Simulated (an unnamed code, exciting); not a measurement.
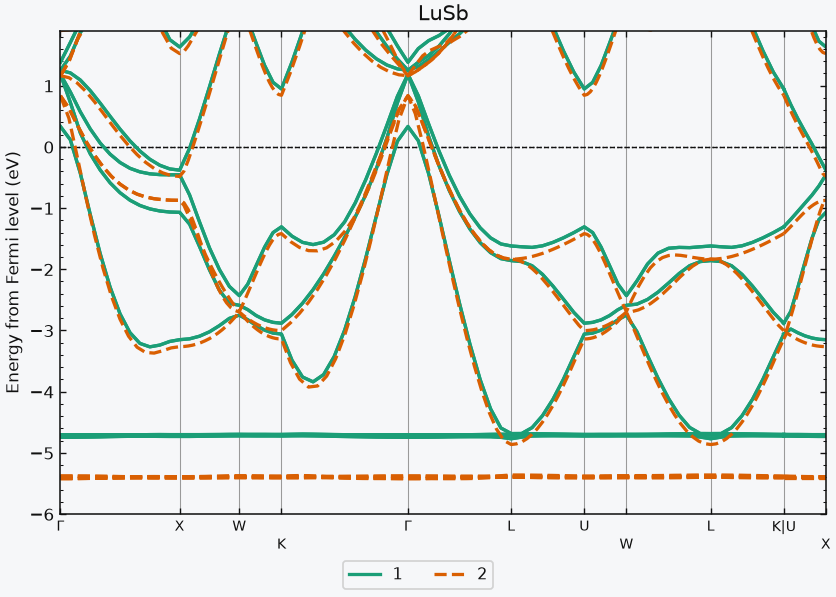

Band structures of rocksalt LuSb, space group Fm-3m, 2 atoms in the primitive cell (cubic a = 6.079 Å), by two methods on the same cell. Each is counted from its own Fermi level.

> Which curve is which? The methods: LDA+SOC (exciting), LDA (unnamed code).

1 is LDA+SOC (exciting); 2 is LDA (unnamed code). LDA+SOC (exciting) gives a metal and LDA (unnamed code) gives a metal. Spin-orbit coupling splits levels that are degenerate without it.

Settings. LDA+SOC (exciting): all-electron LAPW+lo, shipped species files, valence relativity iora*, spin-orbit coupling, no magnetisation, 6×6×6 k mesh, Fermi-Dirac smearing of 0.05 eV (exciting). LDA (unnamed code): unnamed-code PAW, no spin polarisation, no spin-orbit coupling, 8×8×8 k mesh, 420 eV cutoff, Fermi-Dirac smearing of 0.05 eV (unnamed code).

The two runs differ in program as well. Semilocal functionals put the filled 4f levels of Lu too high. The cell is a database's computed one. LDA (unnamed code): the PAW data sets were made with another functional.
